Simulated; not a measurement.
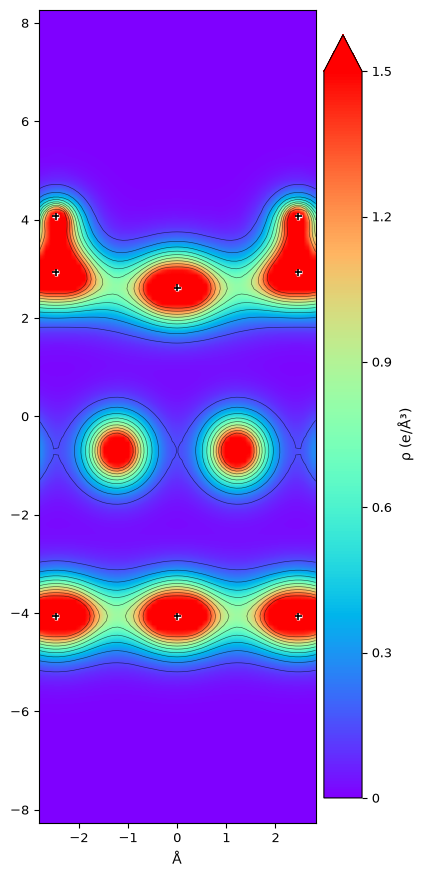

The valence electron density on a plane through atoms (crosses mark nuclei in the plane).

Level of theory: DFT PBE+D3(BJ), scalar-relativistic, plane waves, PAW.

Candidates:
A. HC$_{24}$ (slab), a = 4.93 Å, b = 4.93 Å, c = 25.74 Å, α = 90.00°, β = 90.00°, γ = 120.00°. Computed without spin polarisation.
B. Te$_{2}$W (slab), a = 3.48 Å, b = 6.26 Å, c = 34.39 Å, α = 90.00°, β = 90.00°, γ = 90.00°. Changed on purpose from its base cell (strain along x +0.008, atoms relaxed).
C. Pt (slab), a = 2.78 Å, b = 2.78 Å, c = 23.80 Å, α = 90.00°, β = 90.00°, γ = 120.00°. 

Question: Which system is this?

Answer: Candidate A: HC$_{24}$ on the (100) plane of the calculation cell, a cut from vacuum to vacuum, which holds C and H. C–H (1.13 Å): ρ is about 1.8 e/Å³ halfway.

Timing: 3 timed runs behind this (PBE+D3(BJ) relaxation; inputs of 4 to 25 atoms) took 62 s to 2.1 min of wall time each, on 1 to 2 threads of various AMD EPYC and Arm Neoverse processors. The hosts were shared, and the program was a development build.
